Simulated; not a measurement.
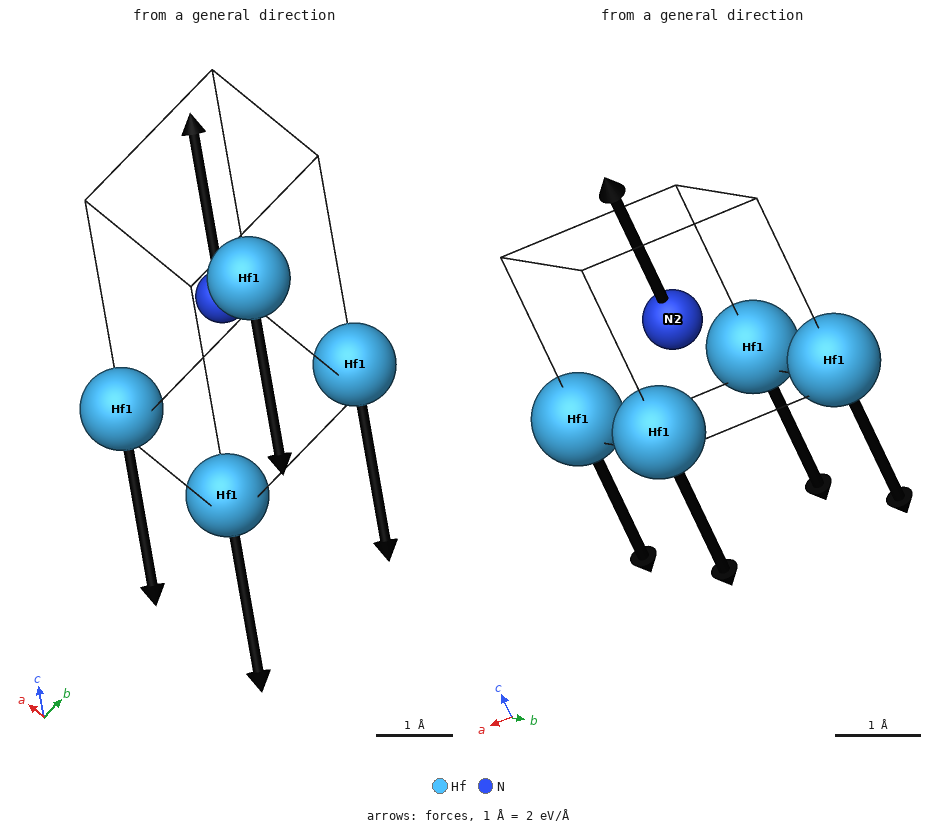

The image is a spheres-only drawing of a crystal, viewed from two general directions. The wireframe shows the simulation cell. The arrows are the computed forces on the atoms.

System: HfN. Results below were computed with an electronic-structure code, DFT r2SCAN, scalar-relativistic, plane waves, PAW; the settings were plane waves to 500 eV, k-point mesh 22×22×22, Gaussian smearing of 0.15 eV, no spin polarisation.

Judging by the arrows, is the geometry relaxed?

No. The atoms still feel forces of up to about 4.3 eV/Å, far above a usual threshold of 0.01 to 0.03 eV/Å.

Which atom feels the largest force?

Hf1 and N2, about 4.3 eV/Å.

Its origin is a structure as deposited in the Crystallography Open Database. The cell was then strained or its atoms displaced on purpose. The program was used for an electronic-structure calculation on it.

Cost: the r2SCAN single point behind this (2 atoms in its input) took 2.2 min of wall time on one thread of Arm Neoverse V1, with a peak memory of 1.2 GiB. The host was shared, and the program was a development build.
